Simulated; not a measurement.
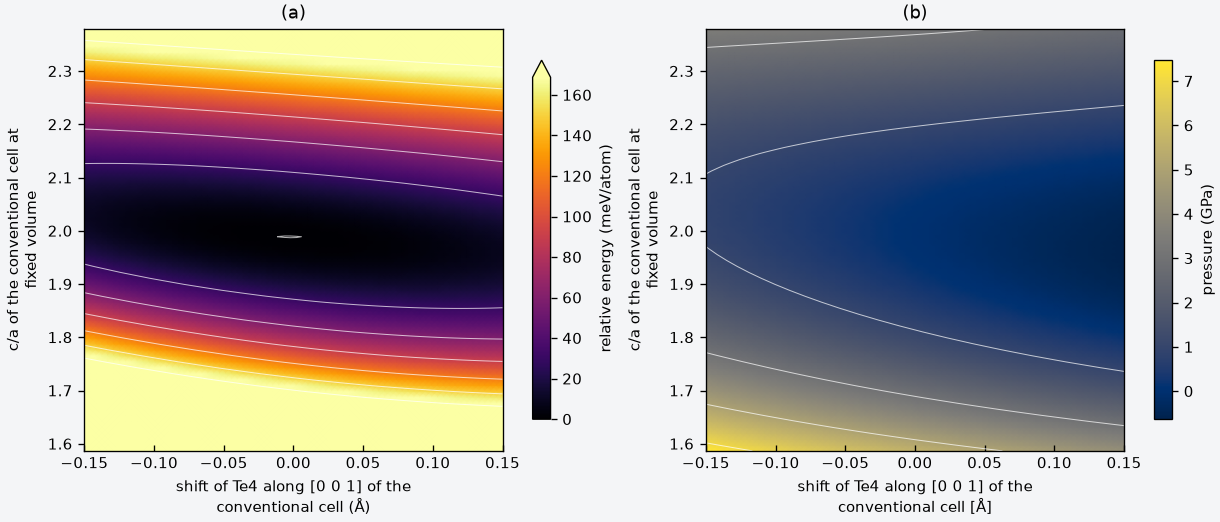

GeSb2Te4 (I-4m2, No. 119; 7 atoms in the cell). 
- The energy is mapped over a free internal coordinate and the cell.
- The first coordinate is: shift of Te4 along [0 0 1] of the conventional cell, Cartesian (0 0 1), its symmetry partners moved as symmetry demands (measured in the relaxed cell); the second: c/a of the conventional cell at fixed volume.
- Nothing is relaxed (all other coordinates fixed).
- Grid: 5 × 5 points.
- Points are written as (first, second).
- Energies: meV/atom, counted from the lowest grid point.
- These are results of DFT PBE, scalar-relativistic, plane waves, PAW, not measurements. Settings: cutoff 420 eV, k-mesh 10×10×10, gaussian smearing 0.15 eV, no spin polarisation.

Panel (a) is the energy and panel (b) the computed pressure on the same grid.

The picture shows a smooth colour map with a few white contour lines, one colour for all values above the top of the scale. Between grid points the surface is interpolated.

> How does the pressure vary over the map, and what is it at the lowest grid point?

It runs from −0.6 GPa at (0.150 Å, 1.983) to 7.5 GPa at (−0.150 Å, 1.587). At the lowest grid point, (0.000 Å, 1.983), it is 0.0 GPa.

```tsv
second ↓, first →	−0.150	−0.075	0.000	0.075	0.150
2.380	3.5	3.3	3.2	3.0	2.7
2.182	1.4	1.1	0.9	0.7	0.5
1.983	1.0	0.5	0.0	−0.3	−0.6
1.785	2.8	2.0	1.4	0.8	0.3
1.587	7.5	6.5	5.6	4.9	4.2
```

PAW datasets: the set soft_1.

The run behind this (7 atoms in its input) took 29 min of wall time on 4 threads of Arm Neoverse N1. The command was `dft run input.yaml --threads 4 --pin off --max-ram 8192MiB --backend cpu --events-out ev --progress --plain --runs-dir out`. The host was shared, so the time is rough. The program was a development build.
